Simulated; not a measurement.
# Run report: Si, single-point calculation

System: Si (I4₁/amd, 2 atoms in the cell).
Method: DFT, r2SCAN, plane waves, norm-conserving potentials.

The structure derives from a Materials Project entry.

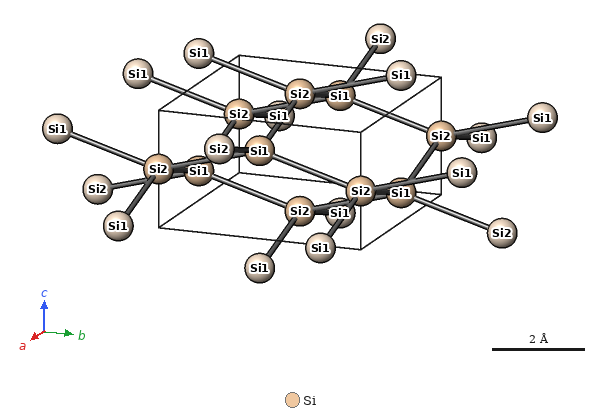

*The structure as given in the input (ball-and-stick view of the cell 2 times as large as that of the calculation, set on its symmetry axes, seen slightly off an axis; neighbours outside the cell are drawn fainter; atoms are numbered from 1 in the order of the input).*

The input
```yaml
crystal:
  lattice:
    - [-2.3713723045, 2.3713723045, 1.3292653899]
    - [2.3713723045, -2.3713723045, 1.3292653899]
    - [2.3713723045, 2.3713723045, -1.3292653899]
  atoms:
    - { symbol: Si, position: [0.25, 0.75, 0.5] }
    - { symbol: Si, position: [0.5, 0.5, 0.0] }
kpoints:
  mp_grid: { grid: [16, 16, 16] }
  band_path:
    path:
      - [0.0, 0.0, 0.0]
      - [0.0, 0.0, 0.5]
      - [-0.5, 0.5, 0.5]
      - [0.0, 0.0, 0.0]
      - [0.3285532063, 0.3285532063, -0.3285532063]
      - [-0.3285532063, 0.6714467937, 0.3285532063]
      - [-0.5, 0.5, 0.5]
      - [0.0, 0.0, 0.5]
      - [0.25, 0.25, 0.25]
    npoints: 14
scf:
  occupations: { method: fermi_dirac, width: 0.08 }
hamiltonian:
  xc: r2scan
  pseudopotentials: { kind: nc }
output:
  forces: true
  stress: true
  eigenvalues: true
  efg: { contact_densities: true }
  populations: true
basis:
  ecutwfc: "550 eV"
```

Run as:
```bash
dft run input.yaml --threads 1 --pin off --max-ram 2048MiB --backend cpu --events-out ev --progress --plain --runs-dir out
```

Log
```
Error: output.efg without hamiltonian.pseudopotentials.kind: paw|paw_fr|all_electron or hamiltonian.pseudopotentials.kind: all_electron — the all-electron EFG reconstruction needs the PAW one-centre densities; drop the efg request, or set kind: paw (paw_fr under spin-orbit coupling) (under a functional that reads the kinetic-energy density, kind: paw is refused in some combinations and carries risks of its own in the rest: see hamiltonian.xc for the refusals and hamiltonian.pseudopotentials.kind for the risks, both in the input reference; kind: paw is refused beside gw.static_remainder)
```

What the run reported

```csv
quantity,value
outcome,refused by the program
space group (tolerance 0.01 Å),I4₁/amd (141)
hardware,"1 thread of Intel Xeon @ 2.50GHz (Skylake/Cascade Lake), 192 GiB of memory available, shared host"
```

What went wrong

Settings noted for this run: hamiltonian.xc = "r2scan", hamiltonian.pseudopotentials = {"kind": "nc"}, basis.ecutwfc = "550 eV". The program refused the input: “output.efg without hamiltonian.pseudopotentials.kind: paw|paw_fr|all_electron or hamiltonian.pseudopotentials.kind: all_electron — the all-electron EFG reconstruction needs the PAW one-centre densities …”

The run behind this (2 atoms in its input) lasted 0.03 s of wall time on one thread of Intel Xeon Platinum 8259CL (Skylake/Cascade Lake). The machine was shared, and the program was a development build.
